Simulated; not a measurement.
## C: a changed input and its effect

System: C (P6₃/mmc, 4 atoms in the cell).
Method of run 1: Kohn-Sham DFT of a periodic cell, revPBE, built-in PAW, no spin polarisation.

The structure derives from an entry of the Crystallography Open Database. Text and figures count atoms from 1; the logs count them from 0 in places.

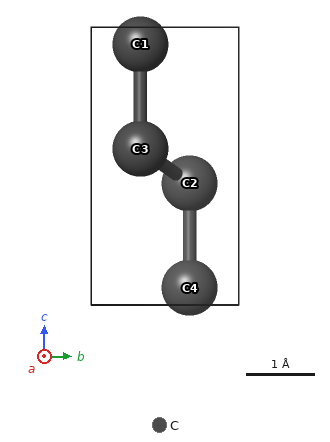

Fig. 1: The structure as given in the input (ball-and-stick view of the cell of the calculation, along the a axis; atoms are numbered from 1 in the order of the input).

### Input file, run 1
```yaml
crystal:
  lattice:
    - [2.5388031358, 0.0, 0.0]
    - [-1.2694015679, 2.1986680108, 0.0]
    - [0.0, 0.0, 4.1458762916]
  atoms:
    - { symbol: C, position: [0.6666666667, 0.3333333333, 0.9375] }
    - { symbol: C, position: [0.3333333333, 0.6666666667, 0.4375] }
    - { symbol: C, position: [0.6666666667, 0.3333333333, 0.5625] }
    - { symbol: C, position: [0.3333333333, 0.6666666667, 0.0625] }
hamiltonian:
  xc: revpbe
  pseudopotentials: { kind: paw }
kpoints:
  mp_grid: { grid: [12, 12, 7] }
scf:
  occupations: { method: fermi_dirac, width: 0.05 }
output:
  forces: true
  stress: true
  eigenvalues: true
```

Launched with:
```bash
dft run input.yaml --threads 2 --pin off --max-ram 5120MiB --backend cpu --events-out ev --progress --plain --runs-dir out
```

Hardware: 2 threads of AMD EPYC (Zen 3), 24 GiB of memory available, shared host.

### Output, shortened to warnings, some set-up lines, iterations and results (run 1)
```
Basis set: ecut = 420 eV, 451 PW (Γ), exchange–correlation on 36×36×60 points (8 copies of the dense FFT grid, shifted against one another)
Symmetry: 24 space group operations
k-points: 76 of 1008
Initial density: superposition of atomic densities (neutral atoms: chi_scale 0, normalization atom), corrected by the library's trained network
[...]
SCF iter   1: F=—  HF=-1006.716073 eV  |F-HF|=—  |Δ(HF+E_count)|=         —  Δρ=4.77e-3  dr2=2.09e-3  ethr=1.77e-3  ⟨swp⟩=5.7  Hψ=5395  notcnv=0
SCF iter   2: F=—  HF=-1006.715871 eV  |F-HF|=—  |Δ(HF+E_count)|=   2.02e-4  Δρ=2.14e-3  dr2=3.53e-4  ethr=1.31e-5  ⟨swp⟩=1.8  Hψ=1829  notcnv=0
SCF iter   3: F=—  HF=-1006.716037 eV  |F-HF|=—  |Δ(HF+E_count)|=   1.66e-4  Δρ=2.69e-4  dr2=5.13e-6  ethr=2.20e-6  ⟨swp⟩=2.7  Hψ=1547  notcnv=0
SCF iter   4: F=—  HF=-1006.716037 eV  |F-HF|=—  |Δ(HF+E_count)|=   3.65e-7  Δρ=2.00e-5  dr2=7.87e-8  ethr=3.20e-8  ⟨swp⟩=2.2  Hψ=1460  notcnv=0
SCF iter   5: F=-1006.716037 eV  HF=-1006.716037 eV  |F-HF|=6.79e-9  |Δ(HF+E_count)|=   5.70e-8  Δρ=5.22e-6  dr2=3.70e-9  ethr=4.92e-10  ⟨swp⟩=2.1  Hψ=1512  notcnv=0
SCF iter   6: F=-1006.716037 eV  HF=-1006.716037 eV  |F-HF|=2.02e-11  |Δ(HF+E_count)|=   8.03e-9  Δρ=4.42e-7  dr2=2.14e-11  ethr=2.32e-11  ⟨swp⟩=1.3  Hψ=2759  notcnv=0
SCF 1 converged in 6 iterations: F = -1006.716037 eV  dr2 = 2.14e-11
SCF converged after 6 iterations
Free energy (F): -1006.716037 eV
Harris-Foulkes:  -1006.716037 eV  (|F-HF|=2.02e-11)
Internal energy: -1006.716037 eV  (E = F + TS)
E sigma→0 (E₀):  -1006.716037 eV
Fermi energy:    15.084669 eV
--- Per-component energies (eV) ---
  E_band       = 66.751369
  E_kinetic    = 366.264493
  E_local      = -247.623379  (includes V_loc(G=0)·N_el)
  E_nonlocal   = 104.411202
  E_hartree    = 54.986675
  E_xc         = -194.517882
  E_vxc        = -241.289989  (∫ρ·V_xc dr)
  E_paw        = -399.871970  (= ΣΔE_a)
  E_vpaw       = -24.984384  (= ΣTr[D̂ρ^β])
  E_aug_tail   = 0.000038  (compensation charges beyond the density's cutoff)
  E_ewald      = -690.318543
  E_core_change = -0.046670  (= ΣΔE_core)
  E_smearing   = -0.000000  (= −TS)
  E_closure    = -0.000000  (closes the sum)
  Σ components = -1006.716037   (vs F -1006.716037, Δ=0.00e0)
--- Forces (eV/Å), atoms counted from 1 ---
  atom   1  C     -0.00000000     0.00000000    -0.03775869
  atom   2  C      0.00000000    -0.00000000    -0.03775869
  atom   3  C      0.00000000     0.00000000     0.03775869
  atom   4  C     -0.00000000    -0.00000000     0.03775869
  max |Σ_I F_I| component: 6.01e-17 eV/Å
--- Stress (GPa, compression-positive) ---
       -8.648642      -0.000000      -0.000000
        0.000000      -8.648642       0.000000
       -0.000000       0.000000      14.849779
  P = ⅓ Tr σ = -0.8158 GPa (-8.158 kbar)
```

For run 2 the input was changed thus:
```diff
-  xc: revpbe
-  pseudopotentials: { kind: paw }
+  xc: pbe
+  pseudopotentials: { kind: nc }
```

How does run 2 compare with run 1?

The total energies belong to different models, so their difference says nothing on which is more stable or more accurate. The gap on the mesh goes from 3.49 to 3.45 eV. The pressure goes from −0.82 to −5.39 GPa. The functional changes from revPBE to PBE. The number of SCF iterations is the same. The default cutoff goes from 420 to 1115.7 eV with the change. The plane waves at Γ go from 451 to 1967.

### Output, shortened to warnings, some set-up lines, iterations and results (run 2)
```
Basis set: ecut = 1115.666836 eV, 1967 PW (Γ), exchange–correlation on 60×60×96 points (8 copies of the dense FFT grid, shifted against one another)
Symmetry: 24 space group operations
k-points: 76 of 1008
Initial density: superposition of atomic densities (chi_scale 0.1, normalization cell)
[...]
SCF iter   1: F=—  HF=-656.664699 eV  |F-HF|=—  |Δ(HF+E_count)|=         —  Δρ=1.37e-1  dr2=3.08e0  ethr=3.10e-3  ⟨swp⟩=6.2  Hψ=6256  notcnv=0
SCF iter   2: F=—  HF=-655.635863 eV  |F-HF|=—  |Δ(HF+E_count)|=    1.03e0  Δρ=5.41e-2  dr2=4.30e-1  ethr=3.10e-3  ⟨swp⟩=2.9  Hψ=2601  notcnv=0
SCF iter   3: F=—  HF=-655.517590 eV  |F-HF|=—  |Δ(HF+E_count)|=   1.18e-1  Δρ=5.91e-3  dr2=2.55e-3  ethr=2.69e-3  ⟨swp⟩=3.4  Hψ=1852  notcnv=0
SCF iter   4: F=—  HF=-655.518355 eV  |F-HF|=—  |Δ(HF+E_count)|=   7.66e-4  Δρ=3.02e-4  dr2=8.71e-6  ethr=1.60e-5  ⟨swp⟩=2.4  Hψ=1531  notcnv=0
SCF iter   5: F=—  HF=-655.518357 eV  |F-HF|=—  |Δ(HF+E_count)|=   1.22e-6  Δρ=3.19e-5  dr2=6.29e-8  ethr=6.25e-10  ⟨swp⟩=6.9  Hψ=6124  notcnv=0
SCF iter   6: F=-655.518357 eV  HF=-655.518357 eV  |F-HF|=7.34e-10  |Δ(HF+E_count)|=   1.08e-7  Δρ=3.12e-6  dr2=1.64e-9  ethr=3.93e-10  ⟨swp⟩=3.3  Hψ=3695  notcnv=0
SCF 1 converged in 6 iterations: F = -655.518357 eV  dr2 = 1.64e-9
SCF converged after 6 iterations
Free energy (F): -655.518357 eV
Harris-Foulkes:  -655.518357 eV  (|F-HF|=7.34e-10)
Internal energy: -655.518357 eV  (E = F + TS)
E sigma→0 (E₀):  -655.518357 eV
Fermi energy:    14.996637 eV
--- Per-component energies (eV) ---
  E_band       = 66.229767
  E_kinetic    = 460.764097
  E_local      = -244.882352  (includes V_loc(G=0)·N_el)
  E_nonlocal   = 0.131260
  E_hartree    = 54.420749
  E_xc         = -235.633568
  E_vxc        = -258.624409  (∫ρ·V_xc dr)
  E_ewald      = -690.318543
  E_smearing   = -0.000000  (= −TS)
  E_closure    = 0.000000  (closes the sum)
  Σ components = -655.518357   (vs F -655.518357, Δ=0.00e0)
--- Forces (eV/Å), atoms counted from 1 ---
  atom   1  C      0.00000000     0.00000000    -0.03704587
  atom   2  C      0.00000000    -0.00000000    -0.03704587
  atom   3  C     -0.00000000     0.00000000     0.03704587
  atom   4  C      0.00000000    -0.00000000     0.03704587
  max |Σ_I F_I| component: 5.55e-17 eV/Å
--- Stress (GPa, compression-positive) ---
      -13.249259      -0.000000      -0.000000
       -0.000000     -13.249259       0.000000
       -0.000000       0.000000      10.339485
  P = ⅓ Tr σ = -5.3863 GPa (-53.863 kbar)
```

### The two runs side by side

| quantity | run 1 | run 2 |
| --- | --- | --- |
| outcome | converged | converged |
| free energy per atom (eV) | −251.6790 | −163.8796 |
| gap on the mesh (eV) | 3.49 | 3.45 |
| pressure (GPa) | −0.82 | −5.39 |
| largest force (eV/Å) | 0.038 | 0.037 |
| SCF iterations | 6 | 6 |
| irreducible k-points | 76 | 76 |
| plane waves at Γ | 451 | 1967 |
| wall time (shared host) | 0.64 s | 1.6 s |

For run 1: Points of doubt noted for this run: forces on files of another functional.
